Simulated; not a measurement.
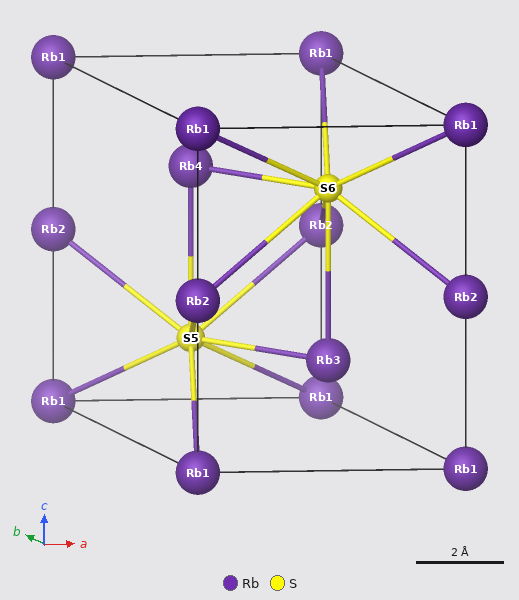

The starting point is crystalline Rb₂S (set up in P6_3/mmc) in its unrelaxed database cell. A ball-and-stick model of the cell of the calculation, seen from a free direction.

Method: DFT PBE, scalar-relativistic, plane waves, PAW. Settings: plane-wave cutoff 420 eV; k-point mesh 6 × 6 × 4; occupations gaussian; smearing width 0.02 eV; no spin polarisation.

The variant: The cell is strained by 0.0 % along c and −1.5 % across it (volume −2.8 %), the atoms keeping their fractional coordinates. No relaxation follows.

What does the calculation give for the changed structure?

Energy change: −27.2 meV per atom. Pressure: −2.8 GPa before, −2.6 GPa after. The principal stresses (compression positive) are −1.5 GPa along c and −3.2 GPa across it. All forces vanish by symmetry. Among the bonded contacts that change: Rb–S 3.574 → 3.522 Å, Rb–S 4.141 → 4.097 Å. The space group stays P6_3/mmc (No. 194).

The changed structure in the same view:

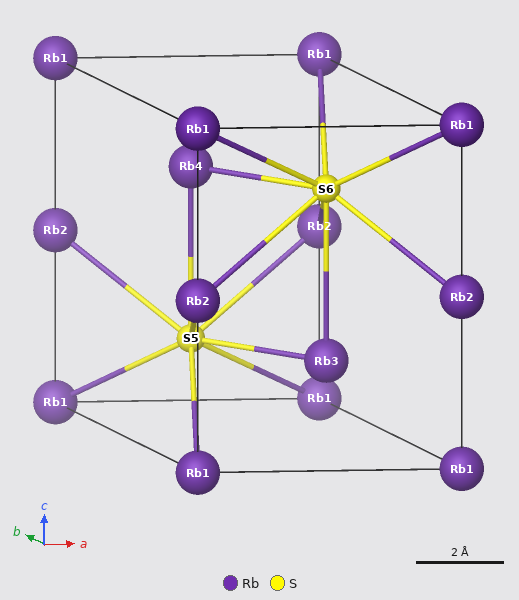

Cost: of two timed runs behind this (PBE single point; inputs of 6 atoms), the shorter needed 8 s of wall time and the longer 12 s, on one thread of Arm Neoverse V1 or Arm Neoverse V2. The hosts were shared, and the program was a development build.
